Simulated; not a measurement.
System: SrVO$_{3}$.

```
Sr V O
1.0
     3.81032    0.00000    0.00000
     0.00000    3.81032    0.00000
     0.00000    0.00000    3.81032
Sr V O
1 1 3
Direct
  0.50000 0.50000 0.50000
  0.00000 0.00000 0.00000
  0.50000 0.00000 0.00000
  0.00000 0.50000 0.00000
  0.00000 0.00000 0.50000
```

Space group Pm-3m; spin-polarised.

Theory: DFT PBEsol, scalar-relativistic, plane waves, PAW.

> Predict the valence pseudo-density and electron localisation function between the atoms.

V–O (1.91 Å): the density is about 0.77 e/Å³ at the midpoint; the ELF peaks at about 0.80 in the valence shell of O, 0.6 Å from its nucleus, and is about 0.20 at the midpoint; no localised pair shows between them.
Sr–O (2.69 Å): the density is about 0.17 e/Å³ at the midpoint; the ELF is about 0.05 at the midpoint (no localised pair shows between them).

> Does the calculation give a band gap?

It has no gap at the Fermi level in this calculation; for some compounds with open d or f shells that is a failure of the functional, or of the magnetic order tried, and not a property.

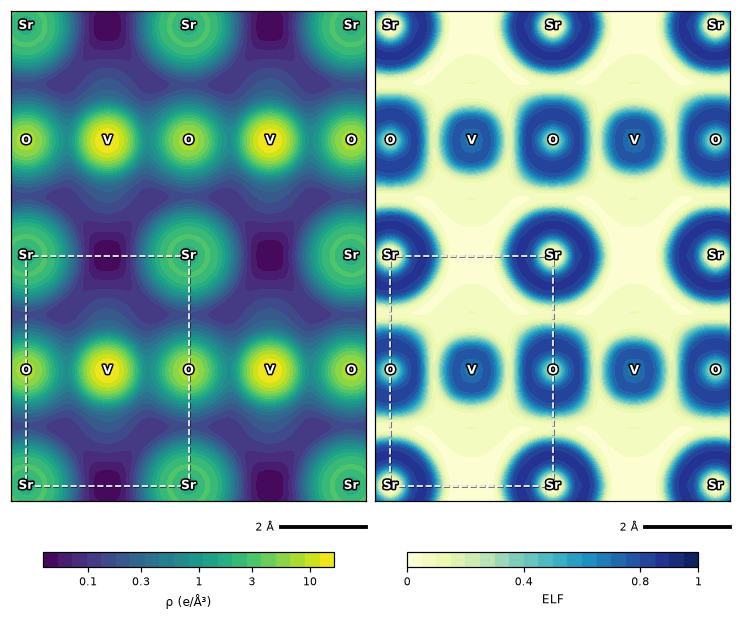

Computed valence pseudo-density and electron localisation function on the (110) plane of the conventional cell, in this order. 

In a PAW calculation such maps are meaningful between the atoms, not at the nuclei.

Cost: a run of the PBEsol cell relaxation behind this (5 atoms in its input) took 59 s of wall time on one thread of Arm Neoverse V2, with a peak memory of 0.43 GiB. Launch command: `dft run input.yaml --threads 1 --pin off --max-ram 2560MiB --backend cpu --events-out ev --progress --plain --runs-dir out`. The host was shared with other jobs. The program was a development build.
